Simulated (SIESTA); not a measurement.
# TiAl3: 6 runs along one coordinate

System: TiAl3 (4 atoms in the cell).
Method: Kohn-Sham DFT of a periodic cell, LDA, PseudoDojo 0.4 standard, converted to PSML, no spin polarisation (SIESTA 5.4.2).

The 6 runs differ only in the geometry, by an even scaling of the cell at fixed fractional positions. The structure derives from a Materials Project entry.

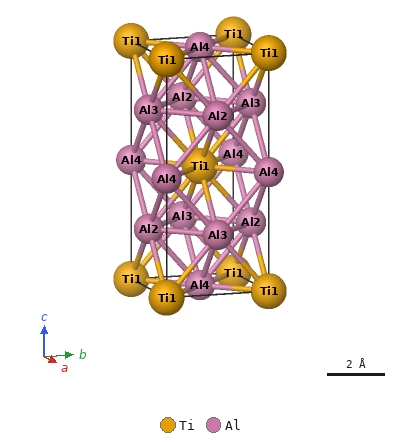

Figure 1. The structure of run 4 (ball-and-stick view of the cell 2 times as large as that of the calculation, set on its symmetry axes, seen slightly off an axis; atoms are numbered from 1 in the order of the input). An atom can appear more than once, as a periodic image.

**Input of run 4**
```
SystemName                      TiAl3
SystemLabel                     TiAl3
NumberOfSpecies                 2
NumberOfAtoms                   4
%block ChemicalSpeciesLabel
  1  22 Ti
  2  13 Al
%endblock ChemicalSpeciesLabel

LatticeConstant                 1.0 Ang
%block LatticeVectors
    -1.9111067713     1.9111067713     4.2806687947
     1.9111067713    -1.9111067713     4.2806687947
     1.9111067713     1.9111067713    -4.2806687947
%endblock LatticeVectors
AtomicCoordinatesFormat         Fractional
%block AtomicCoordinatesAndAtomicSpecies
     0.0000000000     0.0000000000     0.0000000000  1  Ti
     0.2500000000     0.7500000000     0.5000000000  2  Al
     0.7500000000     0.2500000000     0.5000000000  2  Al
     0.5000000000     0.5000000000     0.0000000000  2  Al
%endblock AtomicCoordinatesAndAtomicSpecies

%block kgrid.MonkhorstPack
   10   0   0  0.0
    0  10   0  0.0
    0   0  10  0.0
%endblock kgrid.MonkhorstPack
XC.Functional                   LDA
XC.Authors                      PW92
PAO.BasisSize                   DZP
PAO.EnergyShift                 0.003 Ry
Mesh.Cutoff                     800 Ry
OccupationFunction              FD
ElectronicTemperature           0.05 eV
MaxSCFIterations                120
SCF.MustConverge                false
SCF.Mixer.Method                Pulay
SCF.Mixer.Weight                0.25
SCF.Mixer.History               8
SCF.DM.Tolerance                5.0e-05
SCF.H.Tolerance                 1.0e-03 eV
WriteForces                     true
Charge.Mulliken                 end
BandLinesScale                  ReciprocalLatticeVectors
%block BandLines
    1    0.000000   0.000000   0.000000  \Gamma
   13    0.000000   0.000000   0.500000  X
    3   -0.099659   0.099659   0.500000  Y
    7   -0.299830   0.299830   0.299830  S
   11    0.000000   0.000000   0.000000  \Gamma
    8    0.500000   0.500000  -0.500000  Z
    7    0.299830   0.700170  -0.299830  S1
    4    0.000000   0.500000   0.000000  N
    9    0.250000   0.250000   0.250000  P
    5    0.500000   0.500000  -0.099659  Y1
   10    0.500000   0.500000  -0.500000  Z
    1    0.000000   0.000000   0.500000  X
    4    0.250000   0.250000   0.250000  P
%endblock BandLines
%block PAO.Basis
  Ti 5
  n=3 0 2
    3.157 0.000
  n=4 0 2
    8.686 0.000
  n=3 1 2
    3.575 0.000
  n=4 1 1
    8.686
  n=3 2 2
    6.229 0.000
%endblock PAO.Basis
```

Command:
```bash
siesta < TiAl3.fdf > TiAl3.out 2>&1
```

Lattice vectors (Å) and fractional positions of run 4:
```
  -1.911107    1.911107    4.280669
   1.911107   -1.911107    4.280669
   1.911107    1.911107   -4.280669
Ti  0.000000  0.000000  0.000000
Al  0.250000  0.750000  0.500000
Al  0.750000  0.250000  0.500000
Al  0.500000  0.500000  0.000000
```

Run 2 has the same physical settings and fractional positions; its lattice vectors (Å) are:
```
  -1.885278    1.885278    4.222815
   1.885278   -1.885278    4.222815
   1.885278    1.885278   -4.222815
```

**Results, with one run withheld**

```tsv
run	volume per atom (Å³)	free energy per atom, from the lowest run given (meV)	pressure (GPa)
1	14.696	5.71	4.18
2	15.009	?	?
3	15.322	0.00	−1.05
4	15.634	4.30	−3.29
5	15.947	12.75	−5.31
6	16.260	24.95	−7.13
```

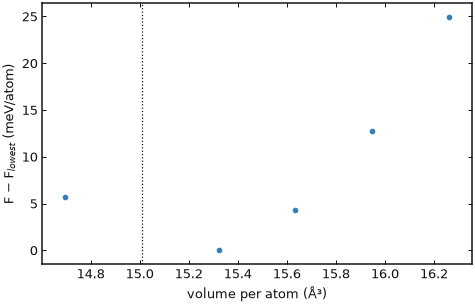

Figure 2. Free energy per atom of the runs given; the dotted line marks run 2.

Fit the runs given and predict run 2.

A cubic polynomial in V^(−2/3) (the Birch–Murnaghan form), fitted to the 5 runs given, misses them by under 0.01 meV per atom. With x = V^(−2/3) − 0.16047 Å⁻², it reads F = 2.8263 − 2512.9 x + 4.7912e+05 x² + 1.3986e+05 x³ (meV per atom). At run 2 it gives 0.30 meV per atom, and the run itself gives 0.31. The slope of the fit gives a pressure −dF/dV of 1.42 GPa there, and the run prints 1.43 GPa. The fit has its minimum at 15.183 Å³ per atom, where V d²F/dV² gives 120 GPa. Cell shape and fractional positions are held, so this is the stiffness under even scaling; the relaxed bulk modulus wasn't computed.

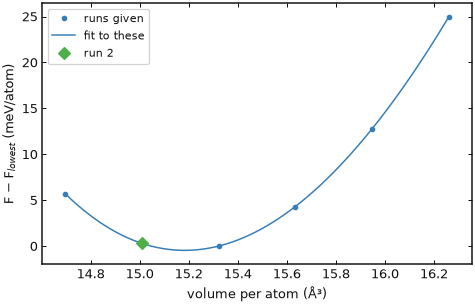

Figure 3. The fit and the withheld run.

**Some lines of the output (run 2)**
```
[...]
outcell: Cell volume (Ang**3)        :     60.0361
stepf: Fermi-Dirac step function
siesta: Etot    =     -1808.397655
siesta: FreeEng =     -1808.408653
        iscf     Eharris(eV)        E_KS(eV)     FreeEng(eV)     dDmax    Ef(eV) dHmax(eV)
siesta: E_KS(eV) =            -1809.0834
siesta: E_KS - E_eggbox =     -1809.0834
siesta: Etot    =     -1809.083415
siesta: FreeEng =     -1809.096478
siesta:         Fermi =      -7.273784
siesta: Cell volume =         60.036139 Ang**3
    Orbital volume contribution        =           6.985913 eV
```

Notes: Points of doubt noted for this run: mulliken charges of long orbitals. With a small basis of atomic orbitals these values can differ much from converged plane-wave results.

Wall time of the runs with 4 atoms in the input, where recorded: LDA band structure, 5.1 min; LDA single point (4 runs), 5.3 to 6.3 min each. They ran on one thread of Arm Neoverse V1 or Arm Neoverse V2. Launch command of the longest: `siesta TiAl3.fdf > TiAl3.out 2>&1`. The times give a sense of scale, and aren't a controlled comparison. The hosts were shared, so the times are rough.
